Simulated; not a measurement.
Consider Na2S.

The calculation's input:

```
crystal:
  lattice:
    - [0.0, 3.2066751269, 3.2066751269]
    - [3.2066751269, 0.0, 3.2066751269]
    - [3.2066751269, 3.2066751269, 0.0]
  atoms:
    - { symbol: S, position: [0.0, 0.0, 0.0] }
    - { symbol: Na, position: [0.75, 0.75, 0.75] }
    - { symbol: Na, position: [0.25, 0.25, 0.25] }
hamiltonian:
  xc: r2scan
  pseudopotentials: { kind: paw }
kpoints:
  mp_grid: { grid: [7, 7, 7] }
scf:
  occupations: { method: fermi_dirac, width: 0.05 }
output:
  forces: true
  stress: true
  eigenvalues: true
  write_density: true
  write_potential: true
  elf: true
  volumetric_format: npy
```

Command:

```sh
dft run input.yaml --threads 2 --pin off --max-ram 5632MiB --backend cpu --events-out ev --progress --plain --runs-dir out
```

Below, planes, directions and counts refer to the conventional cell (a = 6.41 Å, b = 6.41 Å, c = 6.41 Å, α = 90.00°, β = 90.00°, γ = 90.00°).

Space group Fm-3m.

Method: Kohn-Sham DFT of a periodic cell, r2SCAN, built-in PAW.

**What will maps of the valence pseudo-density and electron localisation function show?**

Na–S (2.78 Å): the density is about 0.18 e/Å³ at the midpoint; the ELF peaks at about 0.85 in the valence shell of S, 0.9 Å from its nucleus, and falls to about 0 next to Na; an ionic contact with no shared pair.

**Does the calculation give a band gap?**

It is gapped, with a Kohn–Sham gap of 3.3 eV at the computed k-points (the band edges may lie off the mesh, which would make the gap smaller).

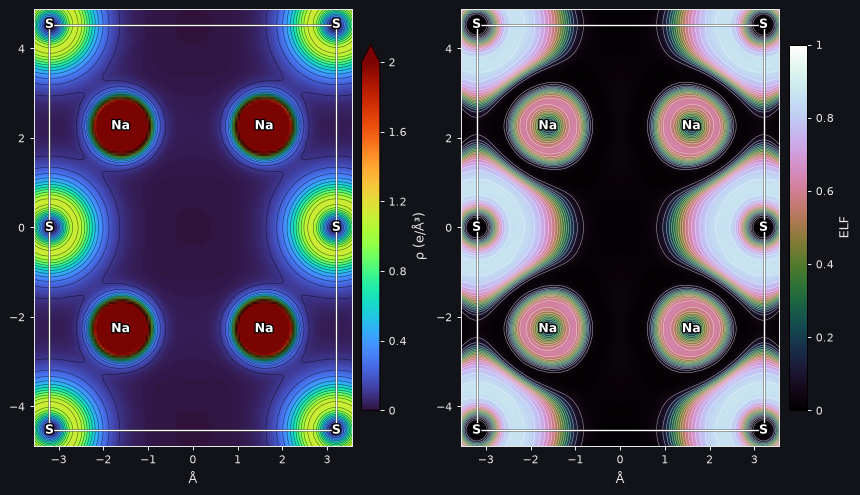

Computed valence pseudo-density and electron localisation function on the (110) plane of the conventional cell, in this order. 

Timing: the r2SCAN single point behind this (3 atoms in its input) took 2.6 s on 2 threads of Arm Neoverse V1, with a peak memory of 0.5 GiB. The host was shared, so the time is rough. The program was a development build.
